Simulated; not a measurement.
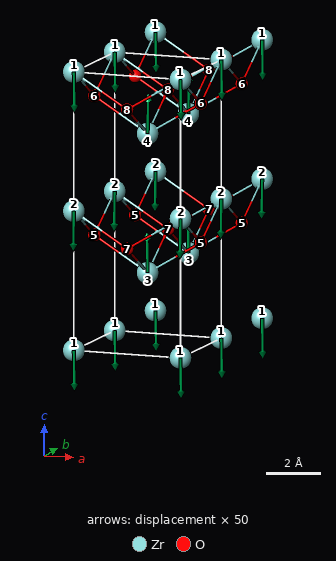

This is a relaxation of solid ZrO (a generated structure, set up in Cmce) (coarse preliminary run). The starting structure is drawn; green arrows show the displacements (the part carried along by the change of the cell is left out), magnified 50 times.

The picture is a ball-and-stick view of the cell of the calculation, repeated 1 × 2 × 1 with one cell outlined, seen slightly off an axis.

Case: Sn → Zr on all its sites, cell and atoms relaxed.

These are results of DFT PBE+D3(BJ), scalar-relativistic, plane waves, PAW, not measurements.

Input file:
```yaml
crystal:
  lattice:
    - [3.0147621473, -3.0147537687, 0.0]
    - [3.0147621473, 3.0147537687, 0.0]
    - [0.0, 0.0, 10.5784300591]
  atoms:
    - { symbol: Zr, position: [-0.0001094671, 0.0001094671, 0.0002320639] }
    - { symbol: Zr, position: [0.0001094671, -0.0001094671, 0.5002320639] }
    - { symbol: Zr, position: [0.5001267597, 0.4998732403, 0.2567722137] }
    - { symbol: Zr, position: [0.4998732403, 0.5001267597, 0.7567722137] }
    - { symbol: O, position: [1.0001760411, 0.4998149234, 0.3784978611] }
    - { symbol: O, position: [-0.0001760411, 0.5001850766, 0.8784978611] }
    - { symbol: O, position: [0.5001850766, -0.0001760411, 0.3784978611] }
    - { symbol: O, position: [0.4998149234, 1.0001760411, 0.8784978611] }
basis:
  ecutwfc: 420
kpoints:
  mp_grid: { grid: [6, 6, 2] }
hamiltonian:
  xc: pbe
  dispersion: d3bj
scf:
  occupations: { method: gaussian, width: 0.1 }
output:
  forces: true
  stress: true
  eigenvalues: true
relax:
  adjacent_minimum: "off"
  f_tol: 0.05
  max_steps: 60
  cell: { stress_tol: 0.5 }
```

Command:
```bash
dft run input.yaml --threads 2 --pin off --max-ram 5120MiB --backend cpu --events-out ev --progress --plain --runs-dir out
```

Q: Describe the change and its energy.

A: The largest moves relative to the cell, 0.032 Å, are those of Zr1, Zr2, Zr3 and Zr4. Zr1 goes along −c. Largest moves by element: Zr 0.032 Å, O 0.001 Å. Cell: a = b 4.264 → 3.601 Å (−15.5 %), c 10.578 → 9.671 Å (−8.6 %). Volume −34.8 %. Some distances before and after: Zr1–Zr4 3.965 → 3.426 Å, Zr1–O6 2.490 → 2.134 Å. Among the angles between lasting bonds that change: O5–Zr2–O5 117.7° → 115.1°, Zr2–O5–Zr2 117.7° → 115.1°. The space group, which depends on the tolerance, stays P4/nmm (No. 129). Over 6 accepted moves (9 points after the start) the energy falls by 1204 meV per atom. The largest force component goes from 3.6 to 0.0054 eV/Å. The pressure goes from −28.88 to 0.02 GPa. The line search rejected the trial step at point 4 of the run, counted from 0. At 2 points the geometry stayed and the basis and grid were re-selected for the new cell (energy shift of 2.9 meV per atom at most each time). Cost: 83 s on 2 threads of Arm Neoverse V2 (shared host), peak memory 0.5 GiB.
